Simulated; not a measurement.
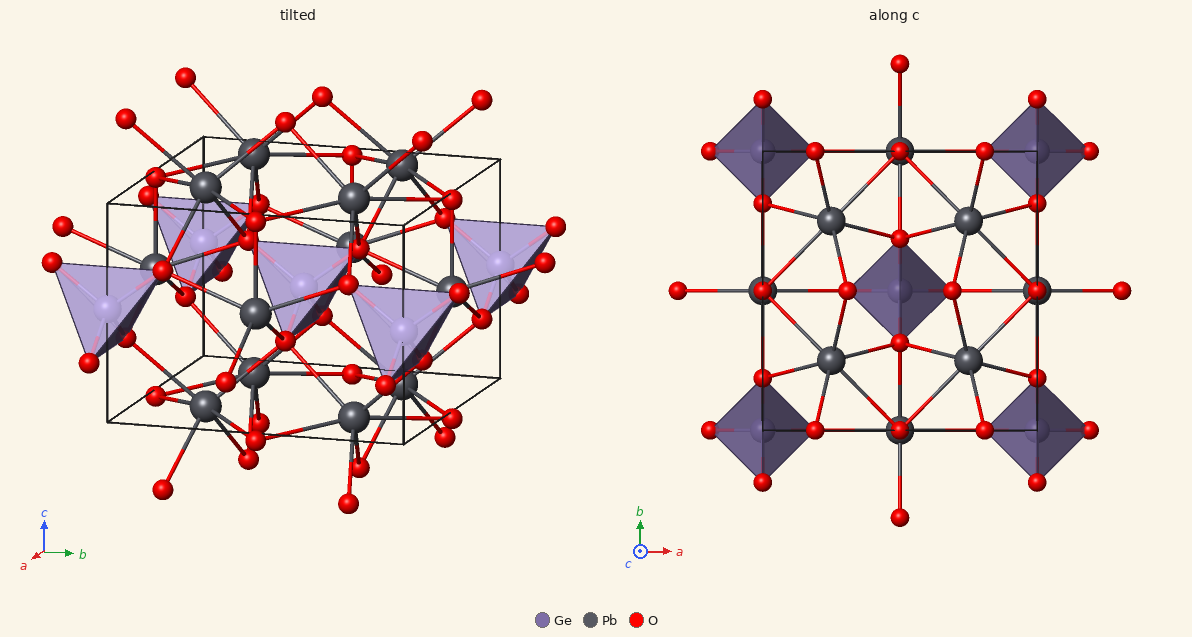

The figure gives a polyhedral picture of the atoms, viewed slightly off an axis and along the c axis. The lines enclose the conventional unit cell; boundary atoms appear with their images. Some atoms of the next cells are drawn as well.

GePb3O5, space group Cmm2 (No. 35), a = 7.430 Å, b = 7.553 Å, c = 5.439 Å, α = 90.00°, β = 90.00°, γ = 90.00°. Starting structure: a structure listed in the Materials Project. Earlier steps of the study, as a rule a relaxation of our own, may have changed the cell and positions, so they can lie some per cent off the listed ones. It was run through an electronic-structure code as a DFT input.

This one geometry was computed with an electronic-structure code (DFT, plane waves, PAW) at five levels of theory: HSE06, PBE0, PBE with spin-orbit coupling, PBE and r2SCAN.

### Which level gives the highest pressure at this volume, and what does that say about its equilibrium volume?

Highest: PBE with spin-orbit coupling (5.0 GPa) and PBE (5.1 GPa), which points to the largest equilibrium volume. Lowest, with the smallest volume: HSE06 (1.3 GPa), PBE0 (1.3 GPa) and r2SCAN (1.2 GPa). Levels within 0.5 GPa of each other can't be told apart.

### How does the band gap change with the level of theory?

PBE with spin-orbit coupling: a gap of 1.52 eV, indirect; PBE: a gap of 1.71 eV, indirect; r2SCAN: a gap of 2.07 eV, indirect, though the smallest direct gap is only 3 meV larger; HSE06: a gap of 2.61 eV, indirect; PBE0: a gap of 3.27 eV, indirect.

### Collect the results in a table.

| level | cutoff (eV) | k-mesh of the run's cell | gap (eV) | pressure (GPa) |
| --- | --- | --- | --- | --- |
| HSE06 | 420 | 4×4×4 | 2.61 | 1.3 |
| PBE0 | 420 | 4×4×4 | 3.27 | 1.3 |
| PBE with spin-orbit coupling | 420 | 6×6×6 | 1.52 | 5.0 |
| PBE | 420 | 6×6×6 | 1.71 | 5.1 |
| r2SCAN | 500 | 6×6×6 | 2.07 | 1.2 |

Gaps are taken on the k-mesh, the band path or extra points of each run.

Cost: 5 timed runs behind this (inputs of 9 atoms) took 45 s to 9.1 min of wall time each (median 2.9 min), on 4 threads of Intel Xeon at 2.5 GHz (Skylake/Cascade Lake). Of these: PBE band structure, 45 s; r2SCAN single point, 48 s; HSE06 single point, 9 min; PBE0 single point, 9.1 min. Launch command: `dft run input.yaml --threads 4 --pin off --max-ram 6451MiB --backend cpu --events-out ev --progress --plain --runs-dir out`. Each time covers all that its run computed. The hosts were shared with other jobs. The program was a development build.
